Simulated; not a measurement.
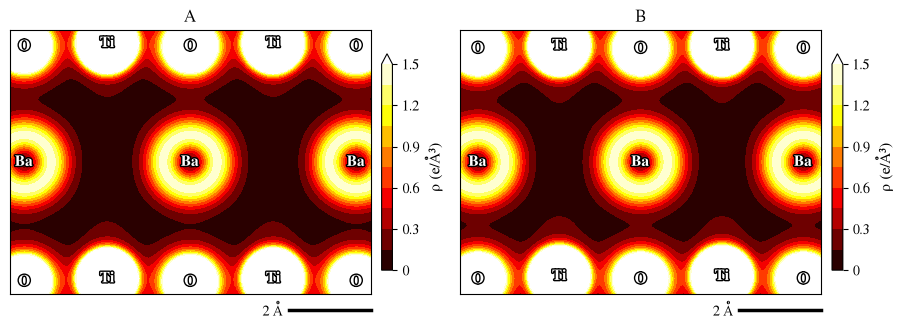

BaTiO3. The valence charge density (pseudo) of two cells that differ in size, on the (101) plane of each (indices in the axes of the calculation cell), at one length scale and on one colour scale; one has 12.6 and the other 13.4 Å³ an atom.

These are results of Kohn-Sham DFT of a periodic cell, PBE with D3(BJ), built-in PAW, not measurements.

In a PAW calculation such maps are meaningful between the atoms, not at the nuclei.

Q: Which panel shows the smaller cell, and what does the compression change?

A: Panel B is the smaller cell, by 6 % in volume. From the larger cell to the smaller, one Ti–O contact goes from 2.03 to 1.99 Å, and the density at its midpoint from 0.59 to 0.65 e/Å³; Ba–O goes from 2.82 to 2.77 Å, and the density at its midpoint from 0.2 to 0.22 e/Å³; the pressure goes from −7 to 2.5 GPa; the Kohn–Sham gap goes from 1.8 eV to 2.0 eV.

Timing: of two timed runs behind this (PBE+D3(BJ) single point; inputs of 5 atoms), the shorter needed 4.8 s of wall time and the longer 5 s, on 2 threads of Arm Neoverse V1. The hosts were shared with other jobs. The program was a development build.
